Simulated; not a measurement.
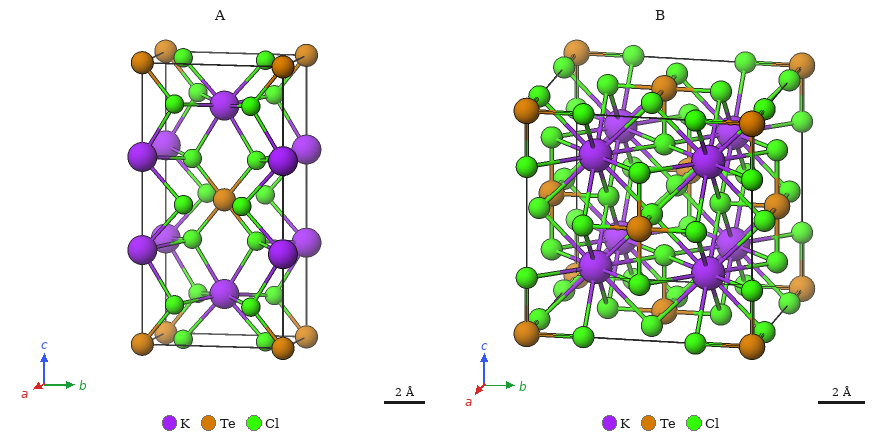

Two structures of K$_{2}$TeCl$_{6}$, each relaxed to rest (conventional cells in solid outline, small ones repeated, not to one scale). Method: DFT, PBEsol, plane waves, PAW, without spin polarisation.

> What structure does each panel show?

A: 18 atoms a cell on a body-centred orthorhombic lattice, Immm. B: 36 atoms a cell on a face-centred cubic lattice, Fm-3m.

> Compare their energies: which is lower?

B is lower, by 140 meV/atom at this level of theory (energies at zero smearing). Volumes: A 28.2, B 28.6 Å³/atom.

One or both may be structure types tried for this composition rather than known phases.

Of two timed runs behind this (PBEsol relaxation), the shorter needed 29 s of wall time and the longer 33 s, on 4 threads of Intel Xeon 6975P-C (Granite Rapids) or Intel Xeon at 2.5 GHz (Skylake/Cascade Lake). Shared hosts; development build.
